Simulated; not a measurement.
Input file:

```
crystal:
  lattice:
    - [3.28999848, 0.0, 0.0]
    - [-1.64499924, 2.84922226, 0.0]
    - [0.0, 0.0, 12.97000027]
  atoms:
    - { symbol: W, position: [0.33333333, 0.66666667, 0.25] }
    - { symbol: W, position: [0.66666667, 0.33333333, 0.75] }
    - { symbol: Se, position: [0.33333333, 0.66666667, 0.62099999] }
    - { symbol: Se, position: [0.66666667, 0.33333333, 0.12099999] }
    - { symbol: Se, position: [0.33333333, 0.66666667, 0.87900001] }
    - { symbol: Se, position: [0.66666667, 0.33333333, 0.37900001] }
basis:
  ecutwfc: 420
kpoints:
  mp_grid: { grid: [12, 12, 2] }
hamiltonian:
  xc: pbe
scf:
  occupations: { method: gaussian, width: 0.02 }
output:
  forces: true
  stress: true
  eigenvalues: true
  write_density: true
  write_potential: true
  elf: true
  volumetric_format: npy
relax:
  adjacent_minimum: "off"
  f_tol: 0.01
  max_steps: 80
  cell: { stress_tol: 0.05 }
```

Command:

```sh
dft run input.yaml --threads 1 --pin off --max-ram 2560MiB --backend cpu --events-out ev --progress --plain --runs-dir out
```

Below, planes, directions and counts refer to the conventional cell (a = 3.32 Å, b = 3.32 Å, c = 15.25 Å, α = 90.00°, β = 90.00°, γ = 120.00°).

The fields are those of the relaxed geometry.

Space group P6₃/mmc; a structure taken from a database or generated by program, which may or may not match a known phase.

Computed with DFT PBE, scalar-relativistic, plane waves, PAW.

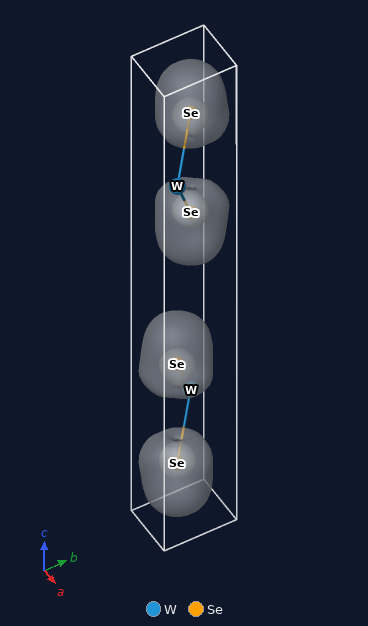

WSe₂. Isosurface of the electron localisation function at 0.65 (grey), seen at an oblique angle. Only the valence region is drawn (cores and ρ < 0.01 e/Å³ removed). Sticks mark near contacts.

> What do the ELF domains correspond to?

At this value the surface marks out four regions wrapped around Se (the valence shell of each), counted in one cell of 6 atoms. Any copies at cell faces, edges or corners count once. Along the contacts the grid gives the following. W–Se (2.55 Å): the ELF is about 0.55 at the midpoint.

> Does the calculation make it a metal, or give it a gap?

It is gapped, with a Kohn–Sham gap of 1.5 eV on the k-point mesh, an upper bound to the gap of this method.

Timing: the PBE cell relaxation behind this (6 atoms in its input) took 2.9 min of wall time on one thread of AMD EPYC 7R43 (Zen 3), with a peak memory of 0.61 GiB. The host was shared with other jobs. The program was a development build.
